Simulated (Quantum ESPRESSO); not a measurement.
## SnS: fields calculation (part 1 of 2)

- system: SnS (2 atoms in the cell)
- method: Kohn-Sham DFT of a periodic cell, B3LYP-V1R, spin-orbit coupling, PseudoDojo 0.4 FR PBE standard (Quantum ESPRESSO 7.5)

The structure derives from an entry of the Crystallography Open Database. The run did not end well.

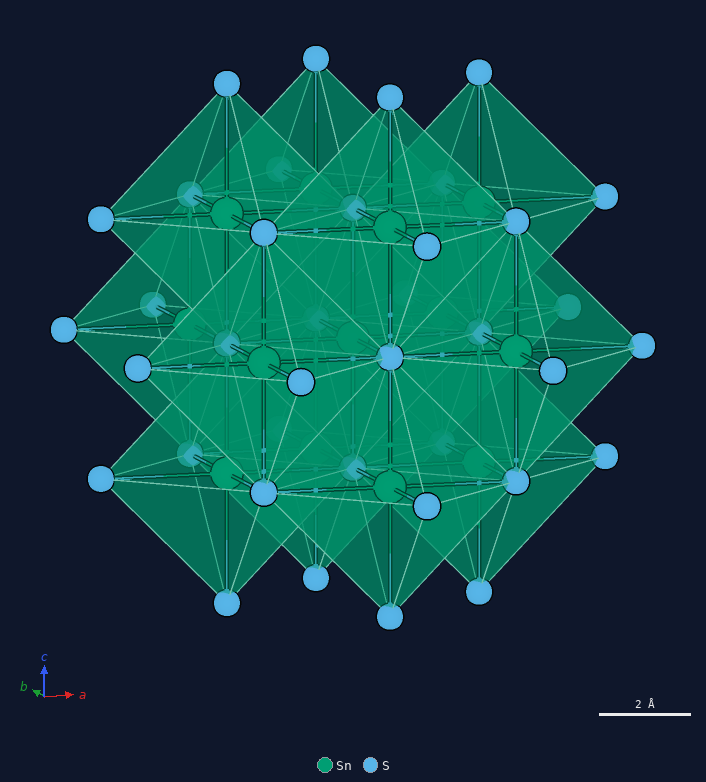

Figure 1. The input geometry (polyhedral view of the cell 4 times as large as that of the calculation, set on its symmetry axes, seen slightly off an axis; polyhedra are completed across the faces of the cell).

Input file:
```
&CONTROL
  calculation = 'scf'
  prefix = 'pwscf'
  outdir = './tmp'
  pseudo_dir = './pseudo'
  tprnfor = .true.
  tstress = .true.
  disk_io = 'low'
/
&SYSTEM
  ibrav = 0
  nat = 2
  ntyp = 2
  ecutwfc = 72
  nbnd = 28
  input_dft = 'b3lyp-v1r'
  occupations = 'fixed'
  noncolin = .true.
  lspinorb = .true.
  nqx1 = 2
  nqx2 = 2
  nqx3 = 2
  ecutfock = 144
/
&ELECTRONS
  conv_thr = 1d-07
  electron_maxstep = 120
  mixing_beta = 0.5
  adaptive_thr = .true.
/
ATOMIC_SPECIES
Sn   118.7100 Sn.upf
S     32.0600 S.upf
CELL_PARAMETERS angstrom
   0.0000000000    2.9000000000    2.9000000000
   2.9000000000    0.0000000000    2.9000000000
   2.9000000000    2.9000000000    0.0000000000
ATOMIC_POSITIONS crystal
Sn     0.5000000000    0.5000000000    0.5000000000
S      0.0000000000    0.0000000000    0.0000000000
K_POINTS automatic
4 4 4 0 0 0
```

Machine: 2 threads of Arm Neoverse V1, 24 GiB of memory available, shared host.

Launch command:
```bash
OMP_NUM_THREADS=2 pw.x -in pw.in > pw.out
```

The program's output:
```
This program is part of the open-source Quantum ESPRESSO suite
     for quantum simulation of materials; please cite
         "P. Giannozzi et al., J. Phys.:Condens. Matter 21 395502 (2009);
         "P. Giannozzi et al., J. Phys.:Condens. Matter 29 465901 (2017);
         "P. Giannozzi et al., J. Chem. Phys. 152 154105 (2020);
          URL
     in publications or presentations arising from this work. More details at

     IMPORTANT: XC functional enforced from input :
     Exchange-correlation= B3LYP-V1R
                           (   7  13   9   7   0   0   0)
     EXX-fraction              =        0.20
     Any further DFT definition will be discarded
     Please, verify this is what you really want

     Message from routine setup :
     BEWARE: nonlinear core correction is not consistent with hybrid XC
     Message from routine setup:
     using ibrav=0 with symmetry is DISCOURAGED, use correct ibrav instead

     EXX: q-point mesh:     2    2    2
     EXX: setup a grid of 40 q-points centered on each k-point
     (k+q)-points:
   0.0000000   0.0000000   0.0000000         1    1
  -0.3535534  -0.3535534   0.3535534         3    1
  -0.3535534   0.3535534  -0.3535534         3    4
  -0.7071068  -0.0000000   0.0000000         7    1
   0.3535534  -0.3535534  -0.3535534         3    3
  -0.0000000  -0.7071068   0.0000000         7    5
   0.0000000  -0.0000000  -0.7071068         7    9
   0.3535534   0.3535534   0.3535534         3    2
   0.1767767   0.1767767  -0.1767767         2    1
  -0.1767767  -0.1767767   0.1767767         2   -1
  -0.1767767   0.5303301  -0.5303301         5    4
   0.1767767  -0.5303301   0.5303301         5   -4
   0.5303301  -0.1767767  -0.5303301         5   -8
  -0.5303301   0.1767767   0.5303301         5    8
  -0.5303301  -0.5303301  -0.1767767         5   11
   0.5303301   0.5303301   0.1767767         5  -11
   0.3535534   0.0000000  -0.0000000         4    1
   0.0000000  -0.3535534   0.3535534         6    1
  -0.0000000   0.3535534  -0.3535534         6   -1
  -0.3535534  -0.0000000   0.0000000         4   -1
  -0.0000000   0.3535534   0.3535534         6    2
   0.3535534  -0.7071068   0.0000000         8    5
  -0.3535534   0.7071068  -0.0000000         8   -5
   0.0000000  -0.3535534  -0.3535534         6   -2
  -0.1767767  -0.5303301   0.5303301         5    1
   0.1767767  -0.1767767   0.1767767         2    4
   0.1767767   0.5303301  -0.5303301         5   -1
  -0.1767767   0.1767767  -0.1767767         2   -4
  -0.5303301  -0.1767767  -0.5303301         5    5
   0.5303301  -0.5303301  -0.1767767         5  -10
   0.5303301   0.1767767   0.5303301         5   -5
  -0.5303301   0.5303301   0.1767767         5   10
  -0.7071068   0.3535534  -0.0000000         8    1
   0.3535534   0.0000000   0.3535534         6   -5
  -0.3535534   0.0000000   0.3535534         6   -6
   0.0000000   0.3535534  -0.0000000         4    5
  -0.3535534  -0.0000000  -0.3535534         6    5
   0.7071068  -0.3535534   0.0000000         8   -1
  -0.0000000  -0.3535534   0.0000000         4   -5
   0.3535534  -0.0000000  -0.3535534         6    6

     G-vector sticks info
     --------------------
     sticks:   dense  smooth     PW     G-vecs:    dense   smooth      PW
     Sum        1189    1189    349                27317    27317    4279

     Using Slab Decomposition

     bravais-lattice index     =            0
     lattice parameter (alat)  =       7.7502  a.u.
     unit-cell volume          =     329.1703 (a.u.)^3
     number of atoms/cell      =            2
     number of atomic types    =            2
     number of electrons       =        20.00
     number of Kohn-Sham states=           28
     kinetic-energy cutoff     =      72.0000  Ry
     charge density cutoff     =     288.0000  Ry
     cutoff for Fock operator  =     144.0000  Ry
     scf convergence threshold =      1.0E-07
     mixing beta               =       0.5000
     number of iterations used =            8  plain     mixing
     Exchange-correlation= B3LYP-V1R
                           (   7  13   9   7   0   0   0)
     EXX-fraction              =        0.20
     Non magnetic calculation with spin-orbit

     celldm(1)=   7.750181  celldm(2)=   0.000000  celldm(3)=   0.000000
     celldm(4)=   0.000000  celldm(5)=   0.000000  celldm(6)=   0.000000

     crystal axes: (cart. coord. in units of alat)
               a(1) = (   0.000000   0.707107   0.707107 )
               a(2) = (   0.707107   0.000000   0.707107 )
               a(3) = (   0.707107   0.707107   0.000000 )

     reciprocal axes: (cart. coord. in units 2 pi/alat)
               b(1) = ( -0.707107  0.707107  0.707107 )
               b(2) = (  0.707107 -0.707107  0.707107 )
               b(3) = (  0.707107  0.707107 -0.707107 )

     PseudoPot. # 1 for Sn read from file:
     Sn.upf
     Pseudo is Norm-conserving + core correction, Zval = 14.0
     Generated using ONCVPSP code by D. R. Hamann
     Using radial grid of 1668 points, 10 beta functions with:
                l(1) =   0
                l(2) =   0
                l(3) =   1
                l(4) =   1
                l(5) =   1
                l(6) =   1
                l(7) =   2
                l(8) =   2
                l(9) =   2
               l(10) =   2

     PseudoPot. # 2 for S  read from file:
     S.upf
     Pseudo is Norm-conserving + core correction, Zval =  6.0
     Generated using ONCVPSP code by D. R. Hamann
     Using radial grid of 1146 points, 10 beta functions with:
                l(1) =   0
                l(2) =   0
                l(3) =   1
                l(4) =   1
                l(5) =   1
                l(6) =   1
                l(7) =   2
                l(8) =   2
                l(9) =   2
               l(10) =   2

     atomic species   valence    mass     pseudopotential
     Sn               14.00   118.71000     Sn( 1.00)
     S                 6.00    32.06000     S ( 1.00)

     48 Sym. Ops., with inversion, found

   Cartesian axes

     site n.     atom                  positions (alat units)
         1        Sn     tau(   1) = (   0.7071068   0.7071068   0.7071068  )
         2        S      tau(   2) = (   0.0000000   0.0000000   0.0000000  )

     number of k points=     8
                       cart. coord. in units 2pi/alat
        k(    1) = (   0.0000000   0.0000000   0.0000000), wk =   0.0156250
        k(    2) = (   0.1767767   0.1767767  -0.1767767), wk =   0.1250000
        k(    3) = (  -0.3535534  -0.3535534   0.3535534), wk =   0.0625000
        k(    4) = (   0.3535534   0.0000000   0.0000000), wk =   0.0937500
        k(    5) = (  -0.1767767  -0.5303301   0.5303301), wk =   0.3750000
        k(    6) = (   0.0000000  -0.3535534   0.3535534), wk =   0.1875000
        k(    7) = (  -0.7071068   0.0000000   0.0000000), wk =   0.0468750
        k(    8) = (  -0.7071068   0.3535534   0.0000000), wk =   0.0937500

     Dense  grid:    27317 G-vectors     FFT dimensions: (  45,  45,  45)

     EXX: ACE will be initialized later

     Initial potential from superposition of free atoms

     starting charge      19.9984, renormalised to      20.0000
     Starting wfcs are   26 randomized atomic wfcs +    2 random wfcs

     Self-consistent Calculation

     iteration #  1     ecut=    72.00 Ry     beta= 0.50
     Davidson diagonalization with overlap
     ethr =  1.00E-02,  avg # of iterations =  5.1

     Threshold (ethr) on eigenvalues was too large:
     Diagonalizing with lowered threshold

     Davidson diagonalization with overlap
     ethr =  5.05E-04,  avg # of iterations =  1.8

     total energy              =    -179.75513720 Ry
     estimated scf accuracy    <       0.09877434 Ry

     iteration #  2     ecut=    72.00 Ry     beta= 0.50
     Davidson diagonalization with overlap
     ethr =  4.94E-04,  avg # of iterations =  2.0

     total energy              =    -179.78303295 Ry
     estimated scf accuracy    <       0.01434361 Ry

     iteration #  3     ecut=    72.00 Ry     beta= 0.50
     Davidson diagonalization with overlap
     ethr =  7.17E-05,  avg # of iterations =  2.4

     End of self-consistent calculation

          k = 0.0000 0.0000 0.0000 (  3479 PWs)   bands (ev):

   -13.3316 -13.3316 -13.3316 -13.3316 -12.2977 -12.2977 -12.2977 -12.2977
   -12.2967 -12.2967  -4.9995  -4.9995   4.0779   4.0779   6.3048   6.3048
     6.4706   6.4706   6.4706   6.4706  13.2036  13.2036  14.0179  14.0179
    14.0179  14.0179  15.1818  15.2010

          k = 0.1768 0.1768-0.1768 (  3398 PWs)   bands (ev):

   -13.3319 -13.3319 -13.3275 -13.3275 -12.3020 -12.3020 -12.2928 -12.2928
   -12.2908 -12.2908  -4.5404  -4.5404   2.1908   2.1908   6.4569   6.4570
     6.5438   6.5438   7.8914   7.8914  11.1823  11.1825  11.6620  11.6621
    11.9032  11.9032  15.7456  15.7505

          k =-0.3536-0.3536 0.3536 (  3426 PWs)   bands (ev):

   -13.3322 -13.3322 -13.3235 -13.3235 -12.3064 -12.3064 -12.2879 -12.2879
   -12.2849 -12.2849  -3.9165  -3.9165   0.7381   0.7381   6.6230   6.6230
     6.6695   6.6695   9.1197   9.1197   9.5421   9.5421  10.3140  10.3140
    10.6816  10.6816  17.6906  17.6952

          k = 0.3536 0.0000 0.0000 (  3399 PWs)   bands (ev):

   -13.3303 -13.3303 -13.3290 -13.3290 -12.3025 -12.3025 -12.2976 -12.2976
   -12.2856 -12.2856  -4.3872  -4.3872   2.5219   2.5219   5.6274   5.6274
     5.7556   5.7556   7.2054   7.2054  11.1147  11.1149  13.3231  13.3237
    13.4079  13.4080  13.7959  13.7975

          k =-0.1768-0.5303 0.5303 (  3393 PWs)   bands (ev):

   -13.3309 -13.3309 -13.3259 -13.3259 -12.3061 -12.3061 -12.2945 -12.2945
   -12.2809 -12.2809  -3.7687  -3.7687   1.5165   1.5165   4.7525   4.7525
     5.6943   5.6943   6.7765   6.7765  11.6439  11.6440  12.3663  12.3663
    13.1620  13.1621  14.9579  14.9590

          k = 0.0000-0.3536 0.3536 (  3398 PWs)   bands (ev):

   -13.3310 -13.3310 -13.3258 -13.3258 -12.3032 -12.3032 -12.2931 -12.2931
   -12.2853 -12.2853  -3.9742  -3.9742   1.4755   1.4755   4.7590   4.7590
     6.5365   6.5365   8.3669   8.3669  10.1980  10.1985  10.9707  10.9707
    13.1098  13.1098  17.3366  17.3386

          k =-0.7071 0.0000 0.0000 (  3378 PWs)   bands (ev):

   -13.3316 -13.3316 -13.3266 -13.3266 -12.3115 -12.3115 -12.2977 -12.2977
   -12.2739 -12.2739  -3.5906  -3.5906   3.0378   3.0378   3.2628   3.2628
     5.0067   5.0067   5.1407   5.1407  12.3783  12.3793  14.0679  14.0679
    14.6135  14.6135  14.6148  14.6148

          k =-0.7071 0.3536 0.0000 (  3380 PWs)   bands (ev):

   -13.3302 -13.3302 -13.3265 -13.3265 -12.3077 -12.3077 -12.2931 -12.2931
   -12.2808 -12.2808  -3.5553  -3.5553   1.9922   1.9922   3.9967   3.9967
     4.0749   4.0749   7.8904   7.8904  10.7618  10.7620  13.5015  13.5017
    13.6026  13.6028  16.6757  16.7391

     highest occupied, lowest unoccupied level (ev):     9.1197    9.5421

!    total energy              =    -179.78585448 Ry
     estimated scf accuracy    <       0.00070980 Ry

     convergence has been achieved in   3 iterations

     Using ACE for calculation of exact exchange

     EXX grid:     9577 G-vectors     FFT dimensions: (  30,  30,  30)
     ACE projected onto    28 (nbndproj) and applied to    28 (nbnd) bands

     EXX: now go back to refine exchange calculation

     Self-consistent Calculation

     iteration #  1     ecut=    72.00 Ry     beta= 0.50
     Davidson diagonalization with overlap
     ethr =  7.17E-05,  avg # of iterations =  2.0

     total energy              =    -173.48552396 Ry
     estimated scf accuracy    <       0.01225732 Ry

     iteration #  2     ecut=    72.00 Ry     beta= 0.50
     Davidson diagonalization with overlap
     ethr =  6.13E-05,  avg # of iterations =  2.0

     End of self-consistent calculation

          k = 0.0000 0.0000 0.0000 (  3479 PWs)   bands (ev):

   -14.0189 -14.0189 -14.0189 -14.0189 -12.9644 -12.9644 -12.9644 -12.9644
   -12.9629 -12.9628  -6.7770  -6.7770   3.2040   3.2040   5.4609   5.4609
     5.6463   5.6463   5.6464   5.6464  13.7477  13.7477  14.6693  14.6693
    14.6693  14.6694  15.9267  15.9657

          k = 0.1768 0.1768-0.1768 (  3398 PWs)   bands (ev):

   -14.0234 -14.0233 -14.0230 -14.0230 -12.9922 -12.9922 -12.9820 -12.9820
   -12.9755 -12.9755  -6.2834  -6.2834   1.0487   1.0487   5.6259   5.6259
     5.7225   5.7225   7.2901   7.2901  11.6258  11.6258  12.1284  12.1284
    12.3750  12.3750  16.4543  16.4599

          k =-0.3536-0.3536 0.3536 (  3426 PWs)   bands (ev):

   -14.0230 -14.0230 -14.0017 -14.0016 -12.9839 -12.9839 -12.9536 -12.9536
   -12.9459 -12.9459  -5.6245  -5.6244  -0.5547  -0.5547   5.8648   5.8649
     5.9135   5.9136   8.5504   8.5504   9.9955   9.9956  10.6822  10.6822
    11.0983  11.0983  18.4524  18.4549

          k = 0.3536 0.0000 0.0000 (  3399 PWs)   bands (ev):

   -14.0202 -14.0202 -14.0167 -14.0167 -12.9915 -12.9915 -12.9811 -12.9811
   -12.9642 -12.9642  -6.1363  -6.1363   1.4458   1.4458   4.7086   4.7086
     4.8373   4.8373   6.4637   6.4637  11.6098  11.6099  13.9967  13.9971
    14.0145  14.0146  14.4172  14.4176

          k =-0.1768-0.5303 0.5303 (  3393 PWs)   bands (ev):
```

Cost: the Quantum ESPRESSO run behind this (2 atoms in its input) lasted 3.3 min of wall time on 2 threads of Arm Neoverse V1. The machine was shared with other jobs, which can slow a run.
